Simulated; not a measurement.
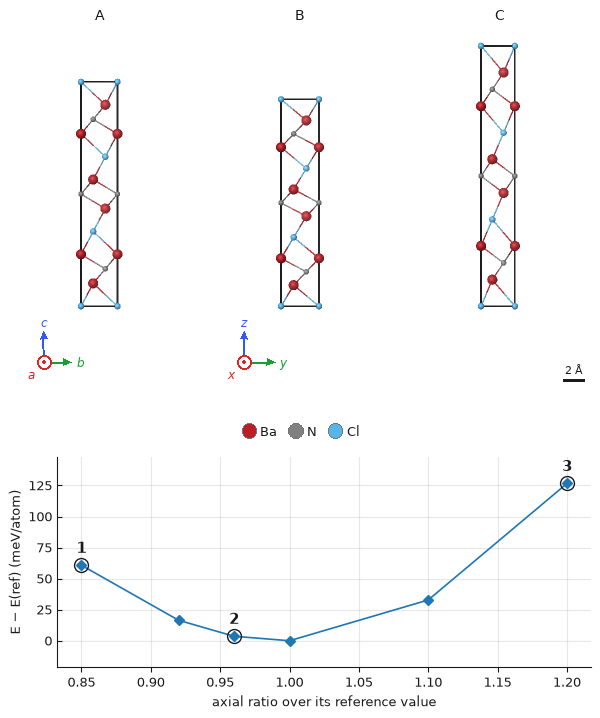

Solid Ba2NCl (R-3m): the ratio of the cell's length along z to its lengths across, counted as 1 for the reference, is changed at fixed volume (a c/a path), with the atoms kept at their fractional coordinates. x, y and z are the Cartesian axes of the input. The frames are shuffled; the numbered points of the plot belong to them. A ball-and-stick model of the conventional cell (3 times the calculation's cell), seen along the a axis. Lengths and directions refer to the drawn axes.

Theory: DFT LDA, scalar-relativistic, plane waves, PAW. (plane-wave cutoff 420 eV; k-point mesh 9 × 9 × 9; occupations gaussian; smearing width 0.05 eV; no spin polarisation). Energies (free energies at the smearing named) are counted from the cell as listed in its source, which wasn't relaxed.

Match the frames to the points.

Answer. Point 1 is frame B (the relative ratio 0.85, 60.8 meV/atom); 2 is frame A (the relative ratio 0.96, 3.6 meV/atom); 3 is frame C (the relative ratio 1.20, 126.6 meV/atom). Of the computed points the lowest is at the relative ratio 1.00, 0.0 meV/atom. The end points stand at 60.8 meV/atom (0.85) and 126.6 meV/atom (1.20). The unrelaxed reference is under a pressure of −4.0 GPa. The distortion keeps the space group R-3m. At the relative ratio 1.20 the cell of the drawing goes a 4.132 → 3.889 Å, b 4.132 → 3.889 Å, c 22.944 → 25.909 Å.

Run times: 6 of the runs behind this (LDA single point; inputs of 4 atoms) needed 13 to 17 s of wall time each (median 14 s), on one thread (processor not recorded). Launch command: `dft run input.yaml --threads 1 --pin off --max-ram 1228MiB --backend cpu --events-out ev --progress --plain --runs-dir out`. The program was a development build.
